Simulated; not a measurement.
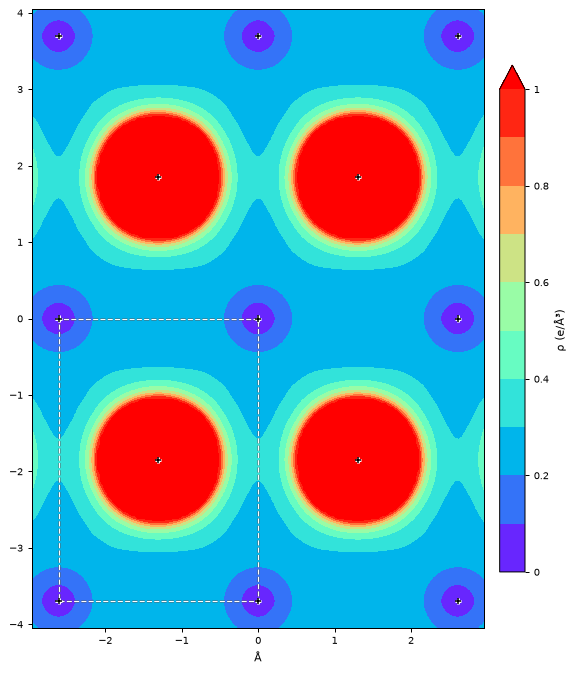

The valence electron density on a plane through atoms (crosses mark nuclei in the plane).

Method: DFT PBE, scalar-relativistic, plane waves, PAW.

Candidates:
A. CdO, a = 4.77 Å, b = 4.77 Å, c = 4.77 Å, α = 90.00°, β = 90.00°, γ = 90.00°. Space group Fm-3m; a structure from a database of computed crystals, not necessarily the ambient phase.
B. BeNi, a = 2.61 Å, b = 2.61 Å, c = 2.61 Å, α = 90.00°, β = 90.00°, γ = 90.00°. Space group Pm-3m; a structure from a database of computed crystals, not necessarily the ambient phase; started from the database_221 prototype, which need not be the ambient phase; computed without spin polarisation.
C. Zr3Rh5, a = 8.76 Å, b = 7.04 Å, c = 8.68 Å, α = 90.00°, β = 90.00°, γ = 90.00°. Space group Cmcm; a structure from a database of computed crystals, not necessarily the ambient phase; started from the database_63 prototype, which need not be the ambient phase; computed without spin polarisation.

Which candidate gave the map?

Candidate B: BeNi on the (110) plane of the conventional cell, which holds Be and Ni. Be–Ni (2.26 Å): ρ at the midpoint is about 0.36 e/Å³.

Cost: 3 timed runs behind this (PBE cell relaxation; inputs of 2 to 16 atoms) took 7.2 s to 5.5 min of wall time each, on 1 to 4 threads of Arm Neoverse V2 or Intel Xeon 6975P-C (Granite Rapids). The hosts were shared with other jobs. The program was a development build.
